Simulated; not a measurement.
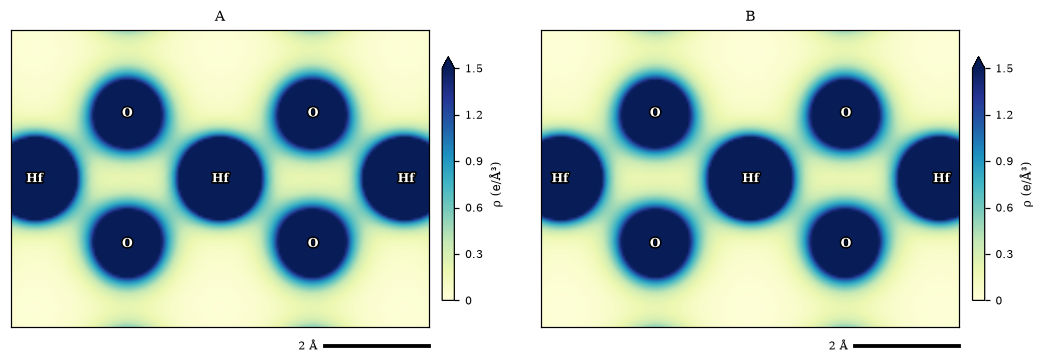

HfO₂. The valence electron density of two cells that differ in size and shape, on the (011̄) plane of each (indices in the axes of the calculation cell), at one length scale and on one colour scale; one has 10.7 and the other 11.3 Å³ an atom.

Level of theory: DFT PBE, scalar-relativistic, plane waves, PAW.

The density is the valence pseudo-density of a PAW calculation; it isn't the true density close to the nuclei.

Q: Which panel shows the smaller cell, and what does the compression change?

A: Panel A is the smaller cell, by 5 % in volume. From the larger cell to the smaller, the shortest Hf–O contact goes from 2.23 to 2.19 Å, and the density at its midpoint from 0.51 to 0.56 e/Å³; the pressure goes from −6 to 7 GPa; the Kohn–Sham gap goes from 3.2 eV to 3.8 eV.

PAW datasets: the set soft_1.

Run times: of two timed runs behind this (PBE single point; inputs of 3 atoms), the shorter needed 8.2 s of wall time and the longer 15 s, on one thread of Arm Neoverse N1. The hosts were shared with other jobs. The program was a development build.
